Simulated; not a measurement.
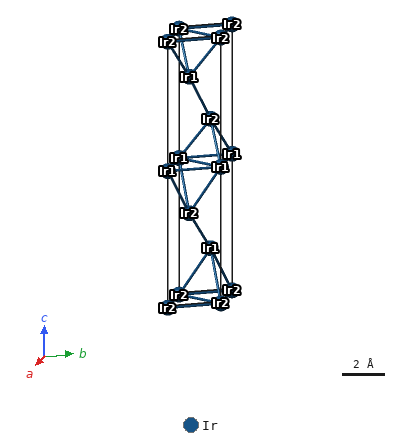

Fig. 1: The structure (ball-and-stick view of the cell 3 times as large as that of the calculation, set on its symmetry axes, seen slightly off an axis; atoms are numbered from 1 in the order of the input). An atom can appear more than once, as a periodic image.

# Ir: one change and its effect

System: Ir (R-3m, 2 atoms in the cell).
Method of run 1: DFT, LDA, plane waves, PAW, no spin polarisation.

The structure derives from an entry of the Crystallography Open Database. Text and figures count atoms from 1; the logs count them from 0 in places.

**Input, run 1**
```yaml
crystal:
  lattice:
    - [0.0, -1.9197, -1.9197]
    - [-1.9197, 0.0, -1.9197]
    - [1.9197, 1.9197, -3.8394]
  atoms:
    - { symbol: Ir, position: [0.5067617102, 0.5067617102, 0.4796993584] }
    - { symbol: Ir, position: [-0.0067617102, -0.0067617102, 0.0203006416] }
basis:
  ecutwfc: 420
kpoints:
  mp_grid: { grid: [24, 24, 20] }
hamiltonian:
  xc: lda
scf:
  occupations: { method: gaussian, width: 0.15 }
  initial_density: { chi_scale: 0.3 }
  mixing: { algorithm: anderson, beta: 0.3, ndim: 8 }
output:
  forces: true
  eigenvalues: true
  stress: true
```

Command:
```bash
dft run input.yaml --threads 2 --pin off --max-ram 5120MiB --backend cpu --events-out ev --progress --plain --runs-dir out
```

Hardware: 2 threads of AMD EPYC (Zen 5), 32 GiB of memory available, shared host.

**Output, shortened to warnings, some set-up lines, iterations and results (run 1)**
```
Warning: the atoms were moved onto the symmetric positions of the space group found under crystal.symmetry.tolerance 1.0e-5 (fractional; no operation is sought that the atoms, as they stand in a round, miss by more than twice it, and no atom is moved by as much as it), and the run uses the moved positions. Before a round's move an operation carried an atom to 4.21e-5 Å from where it should land, …
Warning: crystal.symmetry: narrowed to the stabiliser of the k-point mesh — unitary ops 12 → 4; excluded 8 operations that carry a point of the 24×24×20 mesh (shift [0, 0, 0]) off the mesh (the run samples exactly the mesh kpoints.mp_grid names, as under crystal.symmetry.detect: false, and its converged state has the mesh's symmetry, not the crystal's; ε∞, the Born charges and the force constants …
Basis set: ecut = 420 eV, 555 PW (Γ)
Symmetry: 4 space group operations
k-points: 3014 of 11520
Initial density: superposition of atomic densities (chi_scale 0.3, normalization cell)
[...]
SCF iter   1: F=—  HF=-23326.784777 eV  |F-HF|=—  |Δ(HF+E_count)|=         —  Δρ=5.17e-2  dr2=5.95e-1  ethr=3.10e-3  ⟨swp⟩=4.4  Hψ=238051  notcnv=0
SCF iter   2: F=—  HF=-23326.671554 eV  |F-HF|=—  |Δ(HF+E_count)|=   1.13e-1  Δρ=3.64e-2  dr2=2.96e-1  ethr=1.75e-3  ⟨swp⟩=1.6  Hψ=89879  notcnv=0  κ⁻¹=1.0e0(r=1)
SCF iter   3: F=—  HF=-23326.562614 eV  |F-HF|=—  |Δ(HF+E_count)|=   1.09e-1  Δρ=5.38e-3  dr2=2.89e-3  ethr=8.72e-4  ⟨swp⟩=2.0  Hψ=101285  notcnv=0  κ⁻¹=1.2e-3(r=2)
SCF iter   4: F=—  HF=-23326.563178 eV  |F-HF|=—  |Δ(HF+E_count)|=   5.64e-4  Δρ=3.61e-3  dr2=1.15e-3  ethr=8.51e-6  ⟨swp⟩=2.0  Hψ=105549  notcnv=0  defer=20  κ⁻¹=4.9e-4(r=3)
SCF iter   5: F=—  HF=-23326.564072 eV  |F-HF|=—  |Δ(HF+E_count)|=   8.94e-4  Δρ=3.48e-4  dr2=9.90e-6  ethr=3.37e-6  ⟨swp⟩=2.0  Hψ=85166  notcnv=0  defer=20  κ⁻¹=4.9e-7(r=4)
SCF iter   6: F=—  HF=-23326.564105 eV  |F-HF|=—  |Δ(HF+E_count)|=   3.31e-5  Δρ=1.38e-4  dr2=1.83e-6  ethr=2.91e-8  ⟨swp⟩=2.0  Hψ=111528  notcnv=0  defer=70  κ⁻¹=1.4e-7(r=5)
SCF iter   7: F=—  HF=-23326.564107 eV  |F-HF|=—  |Δ(HF+E_count)|=   1.14e-6  Δρ=2.93e-5  dr2=1.11e-7  ethr=5.38e-9  ⟨swp⟩=2.0  Hψ=114647  notcnv=0  defer=70  κ⁻¹=6.7e-9(r=6)
SCF iter   8: F=-23326.564107 eV  HF=-23326.564107 eV  |F-HF|=1.27e-8  |Δ(HF+E_count)|=   2.12e-7  Δρ=1.33e-5  dr2=2.38e-8  ethr=2.94e-10  ⟨swp⟩=4.3  Hψ=209039  notcnv=0
SCF 1 converged in 8 iterations: F = -23326.564107 eV  dr2 = 2.38e-8
SCF converged after 8 iterations
Stability not checked: this state was not tested for a lower state beside it, because the mixer in use, unlike msr1, does not test its closes by its own steps (another_mixer; see scf.mixing.algorithm and scf.lower_state_search)
Free energy (F): -23326.564107 eV
Harris-Foulkes:  -23326.564107 eV  (|F-HF|=1.27e-8)
Internal energy: -23326.542794 eV  (E = F + TS)
E sigma→0 (E₀):  -23326.553450 eV
Entropy (-TS):   -0.021313 eV (-10.656 meV/atom)
Fermi energy:    25.522176 eV
--- Per-component energies (eV) ---
  E_band       = -178.757088
  E_kinetic    = 1248.678536
  E_local      = -2196.516386  (includes V_loc(G=0)·N_el)
  E_nonlocal   = 159.728682
  E_hartree    = 843.373511
  E_xc         = -533.590039
  E_vxc        = -600.739872  (∫ρ·V_xc dr)
  E_paw        = -17906.697185  (= ΣΔE_a)
  E_vpaw       = -476.656314  (= ΣTr[D̂ρ^β])
  E_aug_tail   = 0.000101  (compensation charges beyond the density's cutoff)
  E_ewald      = -4942.343219
  E_core_change = 0.823204  (= ΣΔE_core)
  E_smearing   = -0.021313  (= −TS)
  E_closure    = 0.000000  (closes the sum)
  Σ components = -23326.564107   (vs F -23326.564107, Δ=0.00e0)
--- Forces (eV/Å), atoms counted from 1 ---
  atom   1  Ir     1.42195736     1.42195736    -1.42209649
  atom   2  Ir    -1.42195736    -1.42195736     1.42209649
  max |Σ_I F_I| component: 2.22e-16 eV/Å
--- Stress (GPa, compression-positive) ---
       -1.732991       2.221917      -2.220760
        2.221917      -1.732991      -2.220760
       -2.220760      -2.220760      -1.739057
  P = ⅓ Tr σ = -1.7350 GPa (-17.350 kbar)
```

The input of run 2 differs as follows (lines with − go, lines with + come):
```diff
-  initial_density: { chi_scale: 0.3 }
-  mixing: { algorithm: anderson, beta: 0.3, ndim: 8 }
```

What does this change do to the results?

Both reach the same energy, so the change doesn't alter the result. The SCF takes 6 iterations against 8. The two runs start from different initial densities, which also moves the count.

**Output, shortened to warnings, some set-up lines, iterations and results (run 2)**
```
Warning: the atoms were moved onto the symmetric positions of the space group found under crystal.symmetry.tolerance 1.0e-5 (fractional; no operation is sought that the atoms, as they stand in a round, miss by more than twice it, and no atom is moved by as much as it), and the run uses the moved positions. Before a round's move an operation carried an atom to 4.21e-5 Å from where it should land, …
Warning: crystal.symmetry: narrowed to the stabiliser of the k-point mesh — unitary ops 12 → 4; excluded 8 operations that carry a point of the 24×24×20 mesh (shift [0, 0, 0]) off the mesh (the run samples exactly the mesh kpoints.mp_grid names, as under crystal.symmetry.detect: false, and its converged state has the mesh's symmetry, not the crystal's; ε∞, the Born charges and the force constants …
Basis set: ecut = 420 eV, 555 PW (Γ)
Symmetry: 4 space group operations
k-points: 3014 of 11520
Initial density: superposition of atomic densities (neutral atoms: chi_scale 0, normalization atom), corrected by the library's trained network
[...]
SCF iter   1: F=—  HF=-23326.562909 eV  |F-HF|=—  |Δ(HF+E_count)|=         —  Δρ=6.62e-3  dr2=4.31e-3  ethr=1.77e-3  ⟨swp⟩=4.5  Hψ=238037  notcnv=0
SCF iter   2: F=—  HF=-23326.564106 eV  |F-HF|=—  |Δ(HF+E_count)|=   1.20e-3  Δρ=3.83e-3  dr2=1.57e-3  ethr=1.27e-5  ⟨swp⟩=2.0  Hψ=109033  notcnv=0
SCF iter   3: F=—  HF=-23326.564108 eV  |F-HF|=—  |Δ(HF+E_count)|=   1.76e-6  Δρ=2.99e-4  dr2=6.56e-6  ethr=4.63e-6  ⟨swp⟩=2.0  Hψ=88826  notcnv=0
SCF iter   4: F=—  HF=-23326.564107 eV  |F-HF|=—  |Δ(HF+E_count)|=   9.18e-7  Δρ=6.04e-5  dr2=5.60e-7  ethr=1.93e-8  ⟨swp⟩=2.8  Hψ=119641  notcnv=0
SCF iter   5: F=—  HF=-23326.564107 eV  |F-HF|=—  |Δ(HF+E_count)|=   5.75e-8  Δρ=1.78e-5  dr2=1.59e-7  ethr=1.65e-9  ⟨swp⟩=2.0  Hψ=89750  notcnv=0
SCF iter   6: F=-23326.564107 eV  HF=-23326.564107 eV  |F-HF|=1.79e-9  |Δ(HF+E_count)|=   3.56e-8  Δρ=6.44e-6  dr2=4.42e-9  ethr=2.94e-10  ⟨swp⟩=4.2  Hψ=208271  notcnv=0
SCF 1 converged in 6 iterations: F = -23326.564107 eV  dr2 = 4.42e-9
SCF converged after 6 iterations
Free energy (F): -23326.564107 eV
Harris-Foulkes:  -23326.564107 eV  (|F-HF|=1.79e-9)
Internal energy: -23326.542794 eV  (E = F + TS)
E sigma→0 (E₀):  -23326.553450 eV
Entropy (-TS):   -0.021313 eV (-10.656 meV/atom)
Fermi energy:    25.522166 eV
--- Per-component energies (eV) ---
  E_band       = -178.757827
  E_kinetic    = 1248.679017
  E_local      = -2196.517350  (includes V_loc(G=0)·N_el)
  E_nonlocal   = 159.729272
  E_hartree    = 843.373919
  E_xc         = -533.590058
  E_vxc        = -600.739879  (∫ρ·V_xc dr)
  E_paw        = -17906.697681  (= ΣΔE_a)
  E_vpaw       = -476.658700  (= ΣTr[D̂ρ^β])
  E_aug_tail   = 0.000101  (compensation charges beyond the density's cutoff)
  E_ewald      = -4942.343219
  E_core_change = 0.823204  (= ΣΔE_core)
  E_smearing   = -0.021313  (= −TS)
  E_closure    = -0.000000  (closes the sum)
  Σ components = -23326.564107   (vs F -23326.564107, Δ=0.00e0)
--- Forces (eV/Å), atoms counted from 1 ---
  atom   1  Ir     1.42200993     1.42200993    -1.42214894
  atom   2  Ir    -1.42200993    -1.42200993     1.42214894
  max |Σ_I F_I| component: 2.22e-16 eV/Å
--- Stress (GPa, compression-positive) ---
       -1.733198       2.222023      -2.220868
        2.222023      -1.733198      -2.220868
       -2.220868      -2.220868      -1.739264
  P = ⅓ Tr σ = -1.7352 GPa (-17.352 kbar)
```

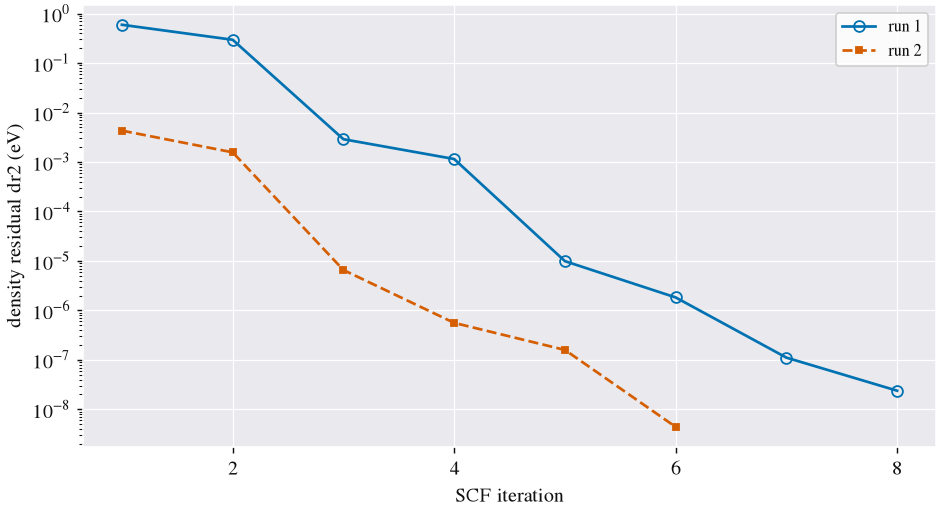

Fig. 2: Convergence of the two runs: density residual dr2 against the SCF iteration. Run 1 takes 8 iterations in all, and run 2 takes 6.

**The two runs side by side**

| quantity | run 1 | run 2 |
| --- | --- | --- |
| outcome | converged | converged |
| free energy per atom (eV) | −11663.2821 | −11663.2821 |
| energy per atom, smearing taken to zero (eV) | −11663.2767 | −11663.2767 |
| gap on the mesh (eV) | 0.00 | 0.00 |
| pressure (GPa) | −1.74 | −1.74 |
| largest force (eV/Å) | 2.463 | 2.463 |
| SCF iterations | 8 | 6 |
| irreducible k-points | 3014 | 3014 |
| plane waves at Γ | 555 | 555 |
| wall time (shared host) | 13 s | 11 s |

For both runs: Warnings: the structure was made exactly symmetric; the k-point mesh lowers the symmetry that the run can use. Spin–orbit coupling is left out, which matters for Ir.
